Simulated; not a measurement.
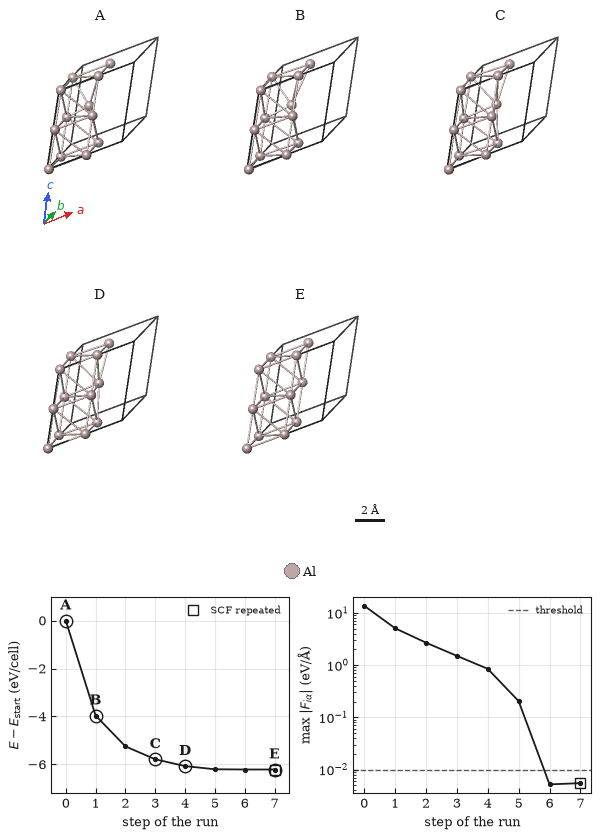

Frames of a relaxation of solid Al (set up in P1), marked on the history of the run. The picture is a ball-and-stick view of the cell of the calculation, reduced to other axes, seen slightly off an axis. Lengths and directions refer to the drawn axes.

All numbers below come from an electronic-structure code, DFT PBE, scalar-relativistic, plane waves, PAW. Set-up: plane-wave cutoff 420 eV; k-point mesh 8 × 8 × 8; occupations gaussian; smearing width 0.15 eV; no spin polarisation; atoms relaxed in a fixed cell; force threshold 0.01 eV/Å; at most 80 steps.

Describe the path.

Answer. Over 6 accepted moves (7 points after the start) the energy falls by 6.211 eV per cell of the calculation. Largest force component: 14 eV/Å at the start, 0.0055 eV/Å at the end. 1 step only repeated the SCF at the same geometry. An Al atom moves most: 1.05 Å along [3 1 −1]. The cell stays as it was. Among the contacts that change: Al–Al 4.005 → 2.859 Å, Al–Al 1.779 → 2.855 Å, Al–Al 3.791 → 2.858 Å, Al–Al 3.682 → 2.858 Å. Among the angles between lasting bonds that change: Al–Al–Al 161.2° → 120.1°, Al–Al–Al 157.6° → 120.1°, Al–Al–Al 127.4° → 90.1°. The space group (tolerance 0.01 Å) goes from P1 (No. 1) to Fm-3m (No. 225). The run took 3 min on 2 threads of Intel(R) Xeon(R) Platinum 8375C CPU @ 2.90GHz (Ice Lake) (shared host), peak memory 0.93 GiB. From step 0 to 1: an Al atom moves most (0.19 Å), energy −3.960 eV per cell of the calculation. From step 1 to 3: an Al atom moves most (0.39 Å), energy −1.825 eV per cell of the calculation. From step 3 to 4: an Al atom moves most (0.20 Å), energy −0.284 eV per cell of the calculation. From step 4 to 7: an Al atom moves most (0.27 Å), energy −0.142 eV per cell of the calculation.
